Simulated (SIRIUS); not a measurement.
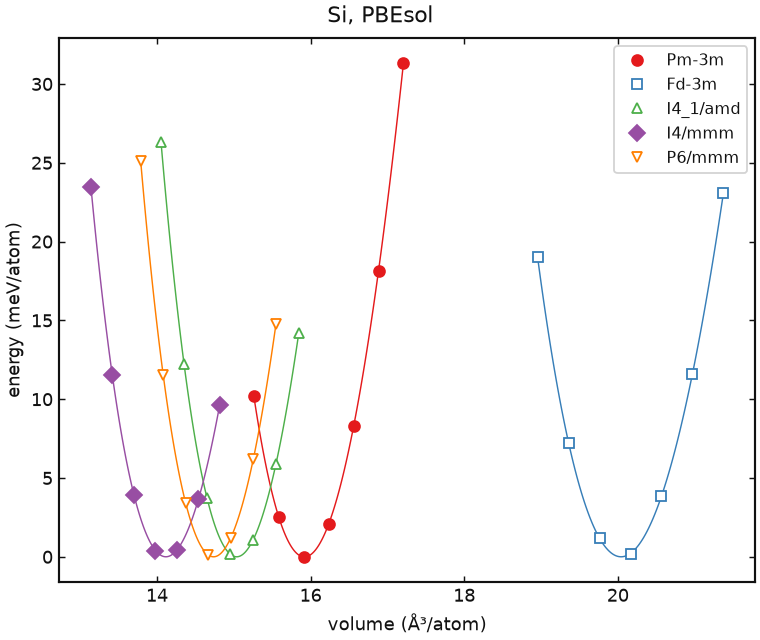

The plot gives the computed energy against volume, with one curve for each structure, for Si. Each energy curve has its own zero, so the curves don't rank the structures.

Method: all-electron LAPW DFT, no spin polarisation; energies at scaled volumes of the given cell, shape and fractions fixed, counted from the fit's minimum, third-order Birch-Murnaghan fit (SIRIUS 7.12.0). Level: PBEsol.

- occupations: Fermi–Dirac
- smearing width: 0.05 eV
- potentials: all electron FP LAPW

Settings that differ: Pm-3m: k mesh 10×10×10; Fd-3m: k mesh 8×8×8; I4_1/amd: k mesh 11×11×11; I4/mmm: k mesh 13×13×13; P6/mmm: k mesh 12×12×11.

Give the values behind the plot as a table.

Pm-3m:
```tsv
volume (Å³/atom)	energy (meV/atom)
15.26	10.21
15.59	2.53
15.91	-0.01
16.23	2.09
16.56	8.27
16.88	18.13
17.21	31.32
```

Fd-3m:
```tsv
volume (Å³/atom)	energy (meV/atom)
18.95	19.01
19.36	7.24
19.76	1.19
20.16	0.20
20.57	3.86
20.97	11.62
21.37	23.09
```

I4_1/amd:
```tsv
volume (Å³/atom)	energy (meV/atom)
14.053	26.29
14.352	12.26
14.651	3.74
14.950	0.17
15.249	1.05
15.548	5.88
15.847	14.23
```

I4/mmm:
```tsv
volume (Å³/atom)	energy (meV/atom)
13.14	23.45
13.42	11.51
13.70	3.95
13.98	0.37
14.26	0.43
14.54	3.68
14.82	9.65
```

P6/mmm:
```tsv
volume (Å³/atom)	energy (meV/atom)
13.79	25.10
14.08	11.53
14.37	3.39
14.67	0.12
14.96	1.22
15.25	6.21
15.55	14.74
```

Run times: 5 timed runs behind this (PBEsol equation of state) took 80 s to 4.3 min of wall time each (median 2.8 min), on one thread of various Arm Neoverse and Intel Xeon processors. The hosts were shared, so the times are rough.
